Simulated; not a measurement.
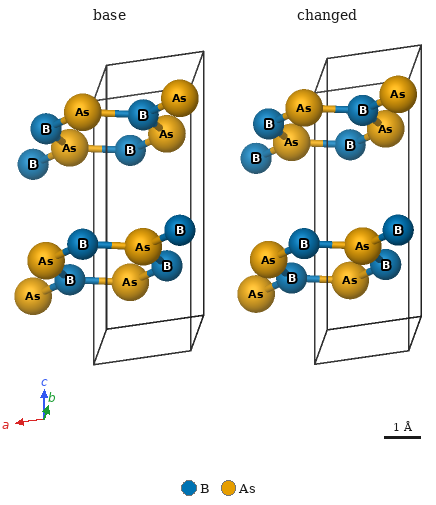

Left: a symmetric starting cell of BAs (made from another compound by putting As in place of N). Right: the same structure after one change, at the same scale. A ball-and-stick model of the cell of the calculation, repeated 2 × 2 × 1 with one cell outlined, seen from a free direction.

Level of theory: DFT PBE, scalar-relativistic, plane waves, PAW. (plane-wave cutoff 420 eV; k-point mesh 15 × 15 × 6; occupations gaussian; smearing width 0.01 eV; no spin polarisation)

**What was changed?**

The cell is strained by +2.8 % along c and −3.2 % across it (volume −3.6 %), the atoms keeping their fractional coordinates. No relaxation follows. The starting cell wasn't computed here and needn't be at equilibrium, so the pressure needn't be due to the change alone.

**And its effect?**

Some distances before and after: As–B 1.714 → 1.660 Å. The space group stays P6_3/mmc (No. 194). The pressure is 93.4 GPa (not all of it need come from the change, since the unchanged cell can be under pressure at this level too). The principal stresses (compression positive) are 1.8 GPa along c and 139.2 GPa across it. All forces vanish by symmetry.

The PBE single point behind this (4 atoms in its input) took 14 s on one thread (processor not recorded). Launch command: `dft run input.yaml --threads 1 --pin off --max-ram 1331MiB --backend cpu --events-out ev --progress --plain --runs-dir out`. The program was a development build.
